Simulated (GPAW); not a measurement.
# SnSe2 (P-3m1) in GPAW: relaxation of cell and atoms with OLYP

Aim: the relaxation of cell and atoms of SnSe2 with OLYP.

Program: GPAW 26.7.0. These are calculated values, not measurements. Logs are shortened: lines on timing, memory, paths and dates and some standing lists are left out, and cuts for length are marked. The log counts tension as positive stress, the text compression.

**1. The crystal as given**

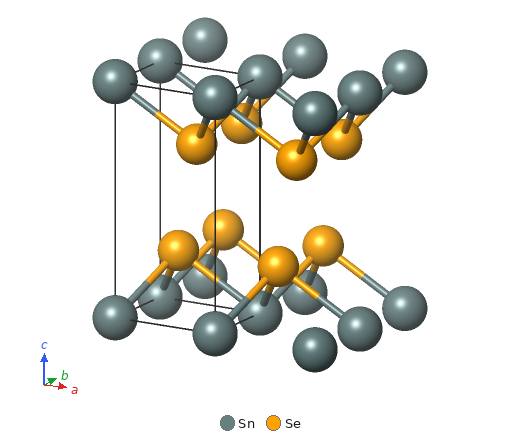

The structure, seen slightly off an axis (tin teal, selenium orange).

**2. Relaxation of cell and atoms, OLYP, target pressure 2 GPa, at which the enthalpy is minimised**

run.py

```python
from ase.filters import FrechetCellFilter
from ase.io import read, write
from ase.optimize import BFGS
from ase.units import GPa
from gpaw import GPAW, PW, setup_paths

setup_paths.insert(0, '.')

atoms = read('SnSe2.xyz')

calc = GPAW(mode=PW(600),
            xc='GGA_X_OPTX+GGA_C_LYP',
            kpts={'size': (6, 6, 3), 'gamma': True},
            occupations={'name': 'fermi-dirac', 'width': 0.05},
            nbands=24,
            convergence={'density': 1e-06, 'energy': 1e-06, 'eigenstates': 1e-10},
            eigensolver='davidson',
            maxiter=150,
            txt='gpaw.txt')
atoms.calc = calc
opt = BFGS(FrechetCellFilter(atoms, scalar_pressure=2 * GPa), trajectory='relax.traj', logfile='-')
done = opt.run(fmax=0.05, steps=100)
calc.write('gs.gpw')
write('result.traj', atoms)
print('Converged:', done)
print('Cell:', atoms.cell.cellpar().round(4))
print('Volume:', round(atoms.get_volume(), 4))
print(atoms.get_scaled_positions().round(5))
```

SnSe2.xyz

```xyz
3
Lattice="3.8110000000 0.0000000000 0.0000000000 -1.9055000000 3.3004228138 0.0000000000 0.0000000000 0.0000000000 6.1360000000" Properties=species:S:1:pos:R:3 pbc="T T T"
Sn     0.0000000000      0.0000000000      0.0000000000
Se     1.9055000002      1.1001409378      4.6081360000
Se    -0.0000000002      2.2002818760      1.5278640000
```

Potentials or basis: PAW data sets generated in the run's folder for this functional, pw.

Launch:

```sh
$ gpaw-setup -f GGA_X_OPTX+GGA_C_LYP Se Sn
$ OMP_NUM_THREADS=1 python run.py
```

gpaw.txt:

```text
__  _  _
 | _ |_)|_||  |
 |__||  | ||/\| - 26.7.0

Input parameters:
  mode=PW(ecut=600.0),
  convergence={'density': 1e-06, 'energy': 1e-06, 'eigenstates': 1e-10},
  eigensolver=Davidson(niter=2),
  kpts=MonkhorstPack(size=(6, 6, 3), gamma=True),
  maxiter=150,
  nbands=24,
  occupations=Occupations(name='fermi-dirac', width=0.05),
  xc=XC(name='GGA_X_OPTX+GGA_C_LYP')

Diagonalizing LCAO Hamiltonian
Converting LCAO to pw mode

             Se

         Se

       Sn

Atoms  # Å, Bohr magnetons
|   | symbol |         x |        y |        z |    initial magnetic moments |
|---|--------|-----------|----------|----------|-----------------------------|
| 0 |     Sn |  0.000000 | 0.000000 | 0.000000 | ( 0.0000,  0.0000,  0.0000) |
| 1 |     Se |  1.905500 | 1.100141 | 4.608136 | ( 0.0000,  0.0000,  0.0000) |
| 2 |     Se | -0.000000 | 2.200282 | 1.527864 | ( 0.0000,  0.0000,  0.0000) |

Unit cell  # Å
| periodic |         x |        y |        z |  lengths |     angles |
|----------|-----------|----------|----------|----------|------------|
|      yes |  3.811000 | 0.000000 | 0.000000 | 3.811000 |  90.000000 |
|      yes | -1.905500 | 3.300423 | 0.000000 | 3.811000 |  90.000000 |
|      yes |  0.000000 | 0.000000 | 6.136000 | 6.136000 | 120.000000 |

Number of symmetries: 12
Symmetry operations  # r_c * U_cc + t_c -> r_c
|    | kind |            matrix            |
|----|------|------------------------------|
|  0 |  σ   |  1, 1, 0,  0,-1, 0,  0, 0, 1 |
|  1 |  S6  |  1, 1, 0, -1, 0, 0,  0, 0,-1 |
|  2 |  E   |  1, 0, 0,  0, 1, 0,  0, 0, 1 |
|  3 |  C2  |  1, 0, 0, -1,-1, 0,  0, 0,-1 |
|  4 |  C2  |  0, 1, 0,  1, 0, 0,  0, 0,-1 |
|  5 |  C3  |  0, 1, 0, -1,-1, 0,  0, 0, 1 |
|  6 |  S6  |  0,-1, 0,  1, 1, 0,  0, 0,-1 |
|  7 |  σ   |  0,-1, 0, -1, 0, 0,  0, 0, 1 |
|  8 |  σ   | -1, 0, 0,  1, 1, 0,  0, 0, 1 |
|  9 |  i   | -1, 0, 0,  0,-1, 0,  0, 0,-1 |
| 10 |  C3  | -1,-1, 0,  1, 0, 0,  0, 0, 1 |
| 11 |  C2  | -1,-1, 0,  0, 1, 0,  0, 0,-1 |
[... 126 lines left out ...]
convergence criteria:
- Maximum integral of absolute [dens]ity change: 1e-06 electrons / valence electron
- Maximum [total energy] change in last 3 cyles: 1e-06 eV / valence electron
- Maximum integral of absolute [eigenst]ate change: 1e-10 eV^2 / valence electron
maximum number of iterations: 150

SCF iterations
|iter     | |      energy | eigst |  dens |
|---------|-|-------------|-------|-------|
|iter:   1| |  -10.338718 | +0.06 |       |
|iter:   2| |  -10.298888 | -1.58 | -1.19 |
|iter:   3| |  -10.162216 | -1.83 | -1.23 |
|iter:   4| |  -10.153090 | -2.41 | -1.69 |
|iter:   5| |  -10.153706 | -3.67 | -2.25 |
|iter:   6| |  -10.154650 | -4.08 | -2.52 |
|iter:   7| |  -10.154796 | -4.75 | -3.21 |
|iter:   8| |  -10.154814 | -5.41 | -3.79 |
|iter:   9| |  -10.154816c| -6.15 | -4.38 |
|iter:  10| |  -10.154816c| -6.92 | -5.02 |
|iter:  11| |  -10.154816c| -7.58 | -5.41 |
|iter:  12| |  -10.154816c| -8.44 | -5.98 |
|iter:  13| |  -10.154816c| -9.00 | -6.19c|
|iter:  14| |  -10.154816c| -9.88 | -6.82c|
|iter:  15| |  -10.154816c|-10.36c| -6.97c|
[... 68 lines left out ...]
         Se

       Sn

Atoms  # Å, Bohr magnetons
|   | symbol |         x |        y |        z |    initial magnetic moments |
|---|--------|-----------|----------|----------|-----------------------------|
| 0 |     Sn | -0.000000 | 0.000000 | 0.000000 | ( 0.0000,  0.0000,  0.0000) |
| 1 |     Se |  1.910478 | 1.103015 | 4.621337 | ( 0.0000,  0.0000,  0.0000) |
| 2 |     Se | -0.000000 | 2.206030 | 1.539830 | ( 0.0000,  0.0000,  0.0000) |

Unit cell  # Å
| periodic |         x |         y |         z |  lengths |     angles |
|----------|-----------|-----------|-----------|----------|------------|
|      yes |  3.820956 | -0.000000 | -0.000000 | 3.820956 |  90.000000 |
|      yes | -1.910478 |  3.309045 |  0.000000 | 3.820956 |  90.000000 |
|      yes | -0.000000 |  0.000000 |  6.161166 | 6.161166 | 120.000000 |
[... 232 lines left out ...]
         Se

       Sn

Atoms  # Å, Bohr magnetons
|   | symbol |         x |         y |         z |    initial magnetic moments |
|---|--------|-----------|-----------|-----------|-----------------------------|
| 0 |     Sn | -0.000000 | -0.000000 | -0.000000 | ( 0.0000,  0.0000,  0.0000) |
| 1 |     Se |  1.925770 |  1.111844 |  4.668665 | ( 0.0000,  0.0000,  0.0000) |
| 2 |     Se | -0.000000 |  2.223688 |  1.574457 | ( 0.0000,  0.0000,  0.0000) |

Unit cell  # Å
| periodic |         x |         y |         z |  lengths |     angles |
|----------|-----------|-----------|-----------|----------|------------|
|      yes |  3.851541 | -0.000000 | -0.000000 | 3.851541 |  90.000000 |
|      yes | -1.925770 |  3.335532 | -0.000000 | 3.851541 |  90.000000 |
|      yes |  0.000000 |  0.000000 |  6.243122 | 6.243122 | 120.000000 |
[... 232 lines left out ...]
         Se

       Sn

Atoms  # Å, Bohr magnetons
|   | symbol |         x |         y |         z |    initial magnetic moments |
|---|--------|-----------|-----------|-----------|-----------------------------|
| 0 |     Sn | -0.000000 | -0.000000 | -0.000000 | ( 0.0000,  0.0000,  0.0000) |
| 1 |     Se |  1.927876 |  1.113060 |  4.681513 | ( 0.0000,  0.0000,  0.0000) |
| 2 |     Se | -0.000000 |  2.226119 |  1.576798 | ( 0.0000,  0.0000,  0.0000) |

Unit cell  # Å
| periodic |         x |         y |         z |  lengths |     angles |
|----------|-----------|-----------|-----------|----------|------------|
|      yes |  3.855752 | -0.000000 | -0.000000 | 3.855752 |  90.000000 |
|      yes | -1.927876 |  3.339179 |  0.000000 | 3.855752 |  90.000000 |
|      yes |  0.000000 |  0.000000 |  6.258311 | 6.258311 | 120.000000 |
[... 231 lines left out ...]
         Se

       Sn

Atoms  # Å, Bohr magnetons
|   | symbol |         x |         y |         z |    initial magnetic moments |
|---|--------|-----------|-----------|-----------|-----------------------------|
| 0 |     Sn | -0.000000 | -0.000000 | -0.000000 | ( 0.0000,  0.0000,  0.0000) |
| 1 |     Se |  1.937261 |  1.118478 |  4.760591 | ( 0.0000,  0.0000,  0.0000) |
| 2 |     Se | -0.000000 |  2.236957 |  1.580109 | ( 0.0000,  0.0000,  0.0000) |

Unit cell  # Å
| periodic |         x |        y |         z |  lengths |     angles |
|----------|-----------|----------|-----------|----------|------------|
|      yes |  3.874523 | 0.000000 | -0.000000 | 3.874523 |  90.000000 |
|      yes | -1.937261 | 3.355435 |  0.000000 | 3.874523 |  90.000000 |
|      yes |  0.000000 | 0.000000 |  6.340700 | 6.340700 | 120.000000 |

Number of symmetries: 12
Symmetry operations  # r_c * U_cc + t_c -> r_c
|    | kind |            matrix            |
|----|------|------------------------------|
|  0 |  σ   |  1, 1, 0,  0,-1, 0,  0, 0, 1 |
|  1 |  S6  |  1, 1, 0, -1, 0, 0,  0, 0,-1 |
|  2 |  E   |  1, 0, 0,  0, 1, 0,  0, 0, 1 |
|  3 |  C2  |  1, 0, 0, -1,-1, 0,  0, 0,-1 |
|  4 |  C2  |  0, 1, 0,  1, 0, 0,  0, 0,-1 |
|  5 |  C3  |  0, 1, 0, -1,-1, 0,  0, 0, 1 |
|  6 |  S6  |  0,-1, 0,  1, 1, 0,  0, 0,-1 |
|  7 |  σ   |  0,-1, 0, -1, 0, 0,  0, 0, 1 |
|  8 |  σ   | -1, 0, 0,  1, 1, 0,  0, 0, 1 |
|  9 |  i   | -1, 0, 0,  0,-1, 0,  0, 0,-1 |
| 10 |  C3  | -1,-1, 0,  1, 0, 0,  0, 0, 1 |
| 11 |  C2  | -1,-1, 0,  0, 1, 0,  0, 0,-1 |
[... 198 lines left out ...]
Stress tensor  # eV/Ang^3
|         x |         y |         z |
|-----------|-----------|-----------|
| -0.007328 |  0.000000 |  0.000000 |
|  0.000000 | -0.007328 |  0.000000 |
|  0.000000 |  0.000000 | -0.013260 |

Forces  # eV/Ang
|       x |        y |        z |
|---------|----------|----------|
| 0.00000 | -0.00000 |  0.00000 |  # Sn   0
| 0.00000 |  0.00000 |  0.27787 |  # Se   1
| 0.00000 |  0.00000 | -0.27787 |  # Se   2

Interpolating wave functions to new cell

             Se

         Se

       Sn
[... 978 lines left out ...]
Stress tensor  # eV/Ang^3
|         x |         y |         z |
|-----------|-----------|-----------|
| -0.007443 |  0.000000 |  0.000000 |
|  0.000000 | -0.007443 | -0.000000 |
|  0.000000 | -0.000000 | -0.019535 |

Forces  # eV/Ang
|        x |       y |        z |
|----------|---------|----------|
|  0.00000 | 0.00000 |  0.00000 |  # Sn   0
|  0.00000 | 0.00000 | -0.11708 |  # Se   1
| -0.00000 | 0.00000 |  0.11708 |  # Se   2

Interpolating wave functions to new cell

             Se

         Se

       Sn
[... 976 lines left out ...]
Stress tensor  # eV/Ang^3
|         x |         y |         z |
|-----------|-----------|-----------|
| -0.013444 | -0.000000 |  0.000000 |
|  0.000000 | -0.013444 | -0.000000 |
|  0.000000 | -0.000000 | -0.013089 |

Forces  # eV/Ang
|        x |       y |        z |
|----------|---------|----------|
|  0.00000 | 0.00000 |  0.00000 |  # Sn   0
| -0.00000 | 0.00000 | -0.01113 |  # Se   1
|  0.00000 | 0.00000 |  0.01113 |  # Se   2

# Writing to gs.gpw (mode='')
```

Run time: 4 min. Hardware: 1 thread of Arm Neoverse V2, shared host; peak memory 0.27 GiB.

What came out:

* Free energy: -10.3894 eV
* Relaxed volume: 29.21 Å³/atom
* Relaxed cell: a = 3.840 Å, b = 3.840 Å, c = 6.862 Å, α = 90.00°, β = 90.00°, γ = 120.00°
* Space group after relaxing: P-3m1 (No. 164)
* Energy change on relaxing (the enthalpy is what falls): -78.2 meV/atom
* Ionic steps: 13
* Pressure after relaxing: 2.1 GPa
* Largest force after relaxing: 0.011 eV/Å
* Band gap on the k mesh: 0.99 eV, indirect (least direct gap 1.34 eV)

Forces on the atoms (eV/Å):
```
Sn   0.000  0.000  0.000
Se   0.000  0.000 -0.011
Se   0.000  0.000  0.011
```

Step by step:
| step | energy change (eV) | largest force (eV/Å) | pressure (GPa) | volume (Å³) |
| --- | --- | --- | --- | --- |
| 1 | 0.0000 | 0.3973 | 6.06 | 77.18 |
| 2 | -0.0297 | 0.2380 | 5.12 | 77.90 |
| 3 | -0.0875 | 0.1907 | 2.58 | 80.21 |
| 4 | -0.0943 | 0.2206 | 2.34 | 80.58 |
| 5 | -0.1278 | 0.2779 | 1.49 | 82.43 |
| 6 | -0.1636 | 0.2373 | 1.03 | 84.44 |
| 7 | -0.1990 | 0.0842 | 1.06 | 86.44 |
| 8 | -0.2093 | 0.0414 | 1.44 | 86.93 |
| 9 | -0.2104 | 0.1171 | 1.84 | 86.79 |
| 10 | -0.2106 | 0.1667 | 2.29 | 86.48 |
| 11 | -0.2149 | 0.1542 | 2.58 | 86.43 |
| 12 | -0.2252 | 0.0710 | 2.44 | 86.97 |
| 13 | -0.2346 | 0.0111 | 2.14 | 87.63 |

Final structure:
```
Sn Se
1.0
     3.84009    0.00000    0.00000
    -1.92005    3.32562    0.00000
     0.00000    0.00000    6.86206
Sn Se
1 2
Cartesian
  0.0000 0.0000 0.0000
  1.9200 1.1085 5.2889
  0.0000 2.2171 1.5732
```

Caveat: the grids may change between steps; spin-orbit coupling is left out, which moves the levels of the heavy elements; an odd mesh through Γ misses points on the zone boundary, where band edges often lie; this functional lacks dispersion, which binds the layers, so pressure and spacing across them come out too large.
